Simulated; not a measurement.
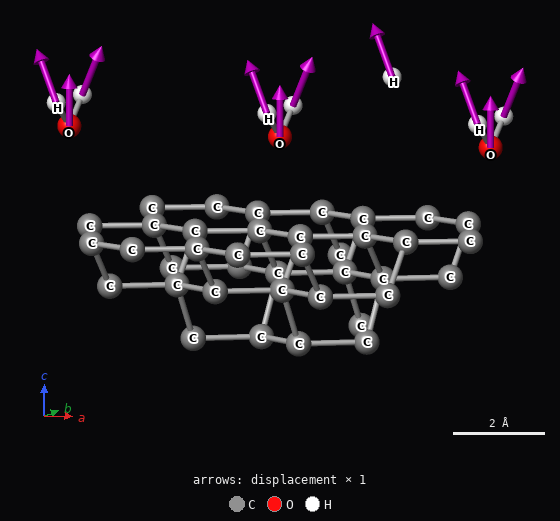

A constrained relaxation of a slab of composition H$_{2}$C$_{48}$O (cut from the Fd-3m phase). The starting structure is drawn; purple arrows show the displacements, at their true length.

A ball-and-stick model of the atoms within 5.8 Å of the atom that moves most (axes of the 2 × 1 repeat of the cell, outlined in the plane, without the vacuum (origin shifted)), seen slightly off an axis.

Case: 1 H2O a cell, donor, over a bridge C-C site. The slab is the (1 1 0) face of C with H2O on it. 24 atoms are held fixed.

The calculation used an electronic-structure code, DFT PBE+D3(BJ), scalar-relativistic, plane waves, PAW. (plane-wave cutoff 420 eV; k-point mesh 3 × 2 × 1; occupations gaussian; smearing width 0.05 eV; no spin polarisation; dipole correction; atoms relaxed in a fixed cell; force threshold 0.04 eV/Å; at most 100 steps)

Q: What did the optimiser do to the structure, and how much energy did it gain?

A: After 14 accepted moves (18 points after the start) the energy has fallen by 0.797 eV per cell of the calculation. The largest force component left free by the constraints goes from 3.1 to 0.002 eV/Å. The line search rejected the trial steps at points 6, 9 of the run, counted from 0. 2 steps only repeated the SCF at the same geometry. The forces were under the threshold at step 7 (counted from 0), but the run went on from there. The largest moves, 1.30 Å, are those of H atoms. Largest moves by element: H 1.30 Å, O 1.15 Å. C stays in place. The lattice vectors keep their values. Near-neighbour distances that change, for instance: H–O 0.990 → 0.969 Å. The run took 3.7 min on 4 threads of Intel(R) Xeon(R) 6975P-C (Granite Rapids), with other jobs on the host, peak memory 2.3 GiB.

Limits of the set-up: the k-point mesh may be coarse for a cell with partly filled bands; the periodic images lie only 5.0 Å apart, so the values are limited by the cell's size.
